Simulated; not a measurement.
Band-structure calculation of WSe2 (part 1 of 2)

System: WSe2 (6 atoms in the cell).
Method: DFT, PBE, all-electron LAPW, scalar-relativistic, no spin polarisation.

The structure derives from an entry of the Crystallography Open Database. Figures and captions count atoms from 1; the log counts them from 0 in places.

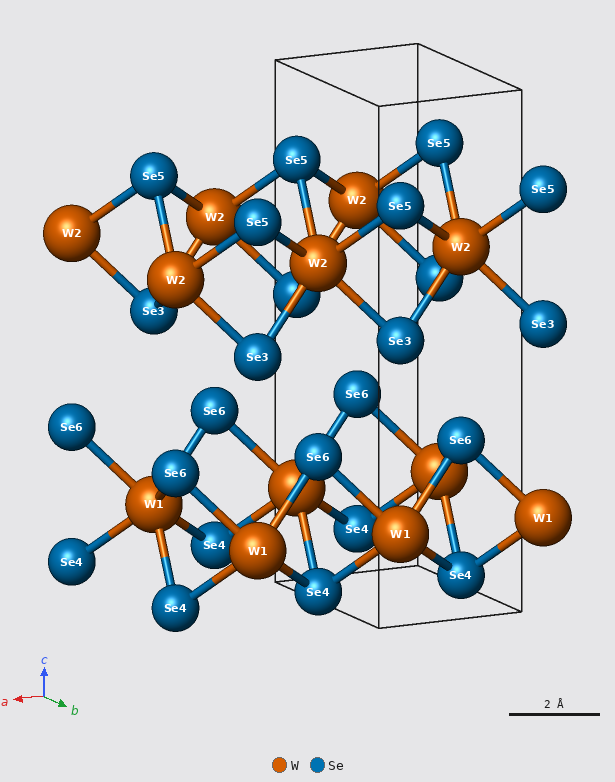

Fig. 1: The structure (ball-and-stick view of the cell of the calculation, repeated 3 × 2 × 1, seen at an oblique angle; atoms are numbered from 1 in the order of the input).

### The input
```yaml
crystal:
  lattice:
    - [3.2899984505, 0.0, 0.0]
    - [-1.6449992252, 2.8492222365, 0.0]
    - [0.0, 0.0, 12.97]
  atoms:
    - { symbol: W, position: [0.3333333333, 0.6666666667, 0.25] }
    - { symbol: W, position: [0.6666666667, 0.3333333333, 0.75] }
    - { symbol: Se, position: [0.3333333333, 0.6666666667, 0.621] }
    - { symbol: Se, position: [0.6666666667, 0.3333333333, 0.121] }
    - { symbol: Se, position: [0.3333333333, 0.6666666667, 0.879] }
    - { symbol: Se, position: [0.6666666667, 0.3333333333, 0.379] }
kpoints:
  mp_grid: { grid: [11, 11, 3] }
  band_path:
    path:
      - [0.0, 0.0, 0.0]
      - [0.5, 0.0, 0.0]
      - [0.3333333333, 0.3333333333, 0.0]
      - [0.0, 0.0, 0.0]
      - [0.0, 0.0, 0.5]
      - [0.5, 0.0, 0.5]
      - [0.3333333333, 0.3333333333, 0.5]
      - [0.0, 0.0, 0.5]
      - [0.5, 0.0, 0.5]
    npoints: 14
scf:
  occupations: { method: fermi_dirac, width: 0.08 }
hamiltonian:
  xc: pbe
  pseudopotentials: { kind: all_electron, lapw: { basis_error: 0.0005 } }
output:
  forces: true
  stress: true
  eigenvalues: true
  populations: true
  dos: { projected: true, de: 0.2, e_range: [-14, 8] }
```

Machine: 2 threads of Intel Xeon (Granite Rapids), 64 GiB of memory available, shared host.

Launched with:
```bash
dft run input.yaml --threads 2 --pin off --max-ram 6144MiB --backend cpu --events-out ev --progress --plain --runs-dir out
```

### Log
```
W: projections on atomic orbitals take those of the free atom 1s2 2s2 2p6 3s2 3p6 3d10 4s2 4p6 4d10 4f14 5s2 5p6 5d4 6s2, of charge +0.00 (hamiltonian.pseudopotentials.projection_atoms)
Se: projections on atomic orbitals take those of the free atom 1s2 2s2 2p6 3s2 3p6 3d10 4s2 4p4, of charge +0.00 (hamiltonian.pseudopotentials.projection_atoms)
LAPW: plane waves up to 9.417 Å⁻¹, error target 5.0e-4 eV per atom; small_component_spin mean_spin; Se in spheres of 1.207 Å, 24 of its electrons in bands, Dirac shells []; W in spheres of 1.325 Å, 44 of its electrons in bands, Dirac shells [] (how accurate: hamiltonian.pseudopotentials.lapw.basis_error, Limitations)
Engine: dft, x86_64-unknown-linux-gnu
Pseudopotentials: kind: all_electron
Pseudopotential: W, LAPW, valence charge 44, lapw/all_electron/scalar/gaussian/W, Koelling and Harmon's equation, gaussian nucleus
Pseudopotential: Se, LAPW, valence charge 24, lapw/all_electron/scalar/gaussian/Se, Koelling and Harmon's equation, gaussian nucleus
Functional definition: PBE
  parameter kappa = 0.804
  parameter beta = 0.06672455060314922
  exchange = pbe_x(kappa = kappa, mu = beta*pi^2/3)
  correlation = pbe_c(beta = beta)
Crystal: 6 atoms, lattice volume = 121.580 Å³
Basis set: ecut = 337.9035867216988 eV, 1683 PW (Γ), exchange–correlation at level 2
Bands: 111, of which v1, the nominal top of the filled ones, is band 92 counted from 1 (91 counted from 0)
Symmetry: 24 space group operations
Space group: P63/mmc (ITA 194), of the structure as read, at distance tolerance 5.0e-5 Å
k-points: 32 of 363
Non-local potential: W, projectors of the file, none
Non-local potential: Se, projectors of the file, none
Initial density: superposition of atomic densities (chi_scale 0.1, normalization cell, long waves kept (reshape's long-wave potential 0.09 eV rms))
Initial wavefunctions: plane waves of lowest kinetic energy (no species holds an atomic orbital)
Functional: x = pbe(κ = 0.804, μ = 0.2195149727645171), c = pbe(β = 0.06672455060314922)
iter 1 solved again at ethr=9.19e-4 eV; its pass at ethr=1.00e-1 eV (dr2=1.69e0 eV) is discarded
SCF iter   1: F=—  HF=-1142910.872782 eV  |F-HF|=—  |Δ(HF+E_count)|=         —  Δρ=2.73e-2  dr2=1.69e0  ethr=9.19e-4  ⟨swp⟩=2.1  Hψ=21814  notcnv=0
preconditioner: auto → Resta (q_TF=auto, 2.923 Å⁻¹)  ε∞=2.6  [insulator: Δε(μ)=0.989 eV  Ē_g=21.600 eV  σ=0.080 eV  W_gap=0.99  n_scr=54 (ndim 8)  ℏωp=26.9 eV  f_vac=0.157  D(μ)=0.00/eV (n_scr^D=0)  ε∞_Penn≈2.6]
SCF iter   2: F=—  HF=-1142910.419799 eV  |F-HF|=—  |Δ(HF+E_count)|=   4.53e-1  Δρ=1.39e-2  dr2=3.63e-1  ethr=9.19e-4  ⟨swp⟩=2.1  Hψ=11044  notcnv=0
SCF iter   3: F=—  HF=-1142910.397728 eV  |F-HF|=—  |Δ(HF+E_count)|=   2.21e-2  Δρ=7.43e-3  dr2=1.39e-1  ethr=1.98e-4  ⟨swp⟩=2.0  Hψ=10828  notcnv=0
SCF iter   4: F=—  HF=-1142910.348276 eV  |F-HF|=—  |Δ(HF+E_count)|=   4.95e-2  Δρ=2.72e-3  dr2=2.02e-2  ethr=7.57e-5  ⟨swp⟩=2.0  Hψ=10426  notcnv=0
SCF iter   5: F=—  HF=-1142910.348516 eV  |F-HF|=—  |Δ(HF+E_count)|=         —  Δρ=1.33e-3  dr2=3.26e-3  ethr=1.10e-5  ⟨swp⟩=2.0  Hψ=10436  notcnv=0
the basis was enlarged: its passes take 1022.9 KiB over the memory plan, 2 of 2 planned eigensolver slots
iter 6 solved again at ethr=1.61e-7 eV; its pass at ethr=1.77e-6 eV (dr2=2.97e-4 eV) is discarded
SCF iter   6: F=—  HF=-1142910.348986 eV  |F-HF|=—  |Δ(HF+E_count)|=   4.69e-4  Δρ=4.32e-4  dr2=2.97e-4  ethr=1.61e-7  ⟨swp⟩=2.0  Hψ=17672  notcnv=0
SCF iter   7: F=—  HF=-1142910.349302 eV  |F-HF|=—  |Δ(HF+E_count)|=   3.16e-4  Δρ=1.32e-4  dr2=4.39e-5  ethr=1.61e-7  ⟨swp⟩=3.0  Hψ=10735  notcnv=0
SCF iter   8: F=—  HF=-1142910.349334 eV  |F-HF|=—  |Δ(HF+E_count)|=   3.17e-5  Δρ=4.07e-5  dr2=4.20e-6  ethr=2.39e-8  ⟨swp⟩=3.0  Hψ=10807  notcnv=0
SCF iter   9: F=—  HF=-1142910.349335 eV  |F-HF|=—  |Δ(HF+E_count)|=   1.39e-6  Δρ=1.54e-5  dr2=7.03e-7  ethr=2.28e-9  ⟨swp⟩=3.0  Hψ=10669  notcnv=0
SCF iter  10: F=-1142910.349335 eV  HF=-1142910.349335 eV  |F-HF|=8.31e-8  |Δ(HF+E_count)|=   1.31e-7  Δρ=5.03e-6  dr2=3.97e-8  ethr=3.82e-10  ⟨swp⟩=3.0  Hψ=10657  notcnv=0
SCF 1 converged in 10 iterations: F = -1142910.349335 eV  dr2 = 3.97e-8
```

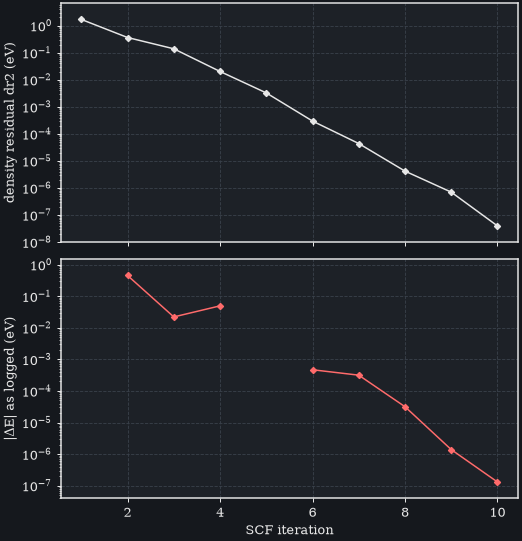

Fig. 2: Convergence of the self-consistent field: density residual dr2 and size of the energy change against the SCF iteration. The residual falls at every step.

```
NSCF: frozen V_eff on 113 k-points
SCF converged after 10 iterations
Free energy (F): -1142910.349335 eV
Harris-Foulkes:  -1142910.349335 eV  (|F-HF|=8.31e-8)
Internal energy: -1142910.349238 eV  (E = F + TS)
E sigma→0 (E₀):  -1142910.349287 eV
Entropy (-TS):   -0.000097 eV (-0.016 meV/atom)
Fermi energy:    15.569550 eV
--- Per-component energies (eV) ---
  E_band       = -15784.794459
  E_kinetic    = 1254546.400743
  E_xc         = -27252.517011
  E_electrostatic = -2370204.232970  (all electrons and nuclei)
  E_smearing   = -0.000097  (= −TS)
  E_closure    = 0.000000  (closes the sum)
  E_atoms      = -1142870.265275  (free atoms, spherical and without spin; not in F)
  Σ components = -1142910.349335   (vs F -1142910.349335, Δ=0.00e0)
  Basis errors (estimates in eV, not in F): energy 2.3e-4 per atom: plane waves 2.1e-4 (1.1e-4 summed), levels above the bands 2.0e-58, relativity 1.3e-8, radial functions 2.2e-5, core shells 7.3e-8; eigenvalues (radial functions only) 7.4e-7; not estimated: angular momenta, meshes, grids; target (lapw.basis_error) 5.0e-4; muffin-tin radii Se 1.207 Å, W 1.325 Å
--- Forces (eV/Å), atoms counted from 1 ---
  atom   1  W     -0.00000000    -0.00000000     0.00000000
  atom   2  W      0.00000000     0.00000000    -0.00000000
  atom   3  Se    -0.00000000    -0.00000000    -0.17338263
  atom   4  Se     0.00000000     0.00000000    -0.17338263
  atom   5  Se    -0.00000000    -0.00000000     0.17338263
  atom   6  Se     0.00000000     0.00000000     0.17338263
  max |Σ_I F_I| component: 1.39e-17 eV/Å
--- Stress (GPa, compression-positive) ---
        3.425193       0.000000      -0.000000
        0.000000       3.425193      -0.000000
       -0.000000      -0.000000       4.401953
  P = ⅓ Tr σ = 3.7508 GPa (37.508 kbar)
--- Band table (eV; the first three rows and the last of 32) ---
  k-point 0: bands = ["-403.1812", "-403.1812", "-403.1755", "-403.1755", "-403.1755", "-403.1755", "-218.2404", "-218.2404", "-218.2404", "-218.2404", "-218.2296", "-218.2296", "-218.2296", "-218.2296", "-218.2256", "-218.2256", "-193.0167", "-193.0167", "-193.0167", "-193.0167", "-132.4975", "-132.4975", "-132.4975", "-132.4975", "-132.4975", "-132.4975", "-132.4975", "-132.4975", "-132.4582", "-132.4582", "-132.4582", "-132.4582", "-59.1103", "-59.1103", "-32.7233", "-32.7233", "-32.7233", "-32.7233", "-32.7227", "-32.7227", "-32.7227", "-32.7227", "-32.6962", "-32.6962", "-32.6959", "-32.6959", "-32.6951", "-32.6951", "-32.6948", "-32.6948", "-32.6850", "-32.6847", "-32.6829", "-32.6826", "-23.4051", "-23.4051", "-23.2750", "-23.2750", "-23.2750", "-23.2750", "-13.4071", "-13.4071", "-13.4070", "-13.4070", "-13.3981", "-13.3981", "-13.3925", "-13.3925", "-13.3925", "-13.3925", "-13.3896", "-13.3896", "-13.3860", "-13.3860", "-0.1462", "0.1049", "1.0304", "1.4507", "8.0009", "9.1048", "11.5168", "12.4638", "12.4638", "12.4812", "12.4812", "13.5832", "13.5832", "13.6384", "13.6384", "14.0325", "14.0683", "15.1360", "17.7765", "17.7765", "17.8270", "17.8270", "17.8673", "17.8673", "18.0766", "18.0766", "19.6332", "20.3016", "22.8106", "23.2749", "23.4379", "25.0920", "25.2373", "25.2373", "25.7608", "25.7608", "26.1165"]
  k-point 1: bands = ["-403.1812", "-403.1812", "-403.1755", "-403.1755", "-403.1755", "-403.1755", "-218.2404", "-218.2404", "-218.2404", "-218.2404", "-218.2296", "-218.2296", "-218.2296", "-218.2296", "-218.2256", "-218.2256", "-193.0167", "-193.0167", "-193.0167", "-193.0167", "-132.4975", "-132.4975", "-132.4975", "-132.4975", "-132.4975", "-132.4975", "-132.4975", "-132.4975", "-132.4582", "-132.4582", "-132.4582", "-132.4582", "-59.1103", "-59.1103", "-32.7233", "-32.7233", "-32.7233", "-32.7233", "-32.7227", "-32.7227", "-32.7227", "-32.7227", "-32.6961", "-32.6961", "-32.6960", "-32.6960", "-32.6950", "-32.6950", "-32.6949", "-32.6949", "-32.6849", "-32.6848", "-32.6828", "-32.6827", "-23.4051", "-23.4051", "-23.2750", "-23.2750", "-23.2750", "-23.2750", "-13.4071", "-13.4071", "-13.4070", "-13.4070", "-13.3981", "-13.3981", "-13.3925", "-13.3925", "-13.3925", "-13.3925", "-13.3896", "-13.3896", "-13.3860", "-13.3860", "-0.0957", "0.0263", "1.1494", "1.3559", "8.2180", "8.7450", "12.0471", "12.4681", "12.4681", "12.4767", "12.4767", "13.0725", "13.5970", "13.5970", "13.6246", "13.6246", "14.7195", "15.0459", "17.7777", "17.7777", "17.7923", "17.7923", "17.9413", "17.9413", "18.0353", "18.0353", "19.8216", "20.1561", "22.9045", "23.1358", "23.7041", "24.4463", "25.3510", "25.3510", "25.6095", "25.6095", "26.4237"]
```

Run time: the run behind this (6 atoms in its input) took 90 s of wall time on 2 threads of Intel Xeon 6975P-C (Granite Rapids). The machine was shared, and the program was a development build.
